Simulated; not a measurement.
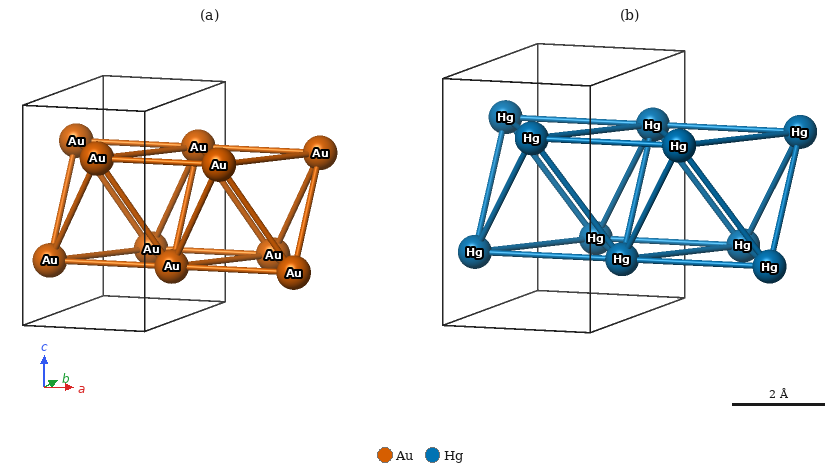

Left: crystalline Au (set up in Cmcm). Right: the same structure after one change, at the same scale. Style: ball-and-stick. Shown: the conventional cell (2 times the calculation's cell), repeated 2 × 1 × 1 with one cell outlined, slightly off an axis. Lengths and directions refer to the drawn axes.

All numbers below come from an electronic-structure code, DFT r2SCAN, scalar-relativistic, plane waves, PAW. Set-up: plane-wave cutoff 500 eV; occupations gaussian; smearing width 0.1 eV; no spin polarisation. The k-mesh is chosen for each cell (16×16×10, 16×16×8).

What distinguishes the right structure from the left one?

Every gold atom is replaced by mercury, which gives Hg. Cell and atoms are relaxed again (to zero pressure within 0.1 GPa, forces under 0.01 eV/Å).

How do the computed properties respond?

The volume per atom goes from 17.59 to 28.04 Å³. Cell: a 2.840 → 3.432 Å (+20.9 %), b 5.101 → 6.000 Å (+17.6 %), c 4.857 → 5.446 Å (+12.1 %). Volume +59.4 %. The space group stays Cmcm (No. 63). It is metallic before and after.

Cost: of two of the runs behind this (r2SCAN cell relaxation; inputs of 2 atoms), the shorter took 2.7 min of wall time and the longer 6.5 min, on one thread of Arm Neoverse V1 or Intel Xeon at 2.7 GHz. The hosts were shared with other jobs. The program was a development build.
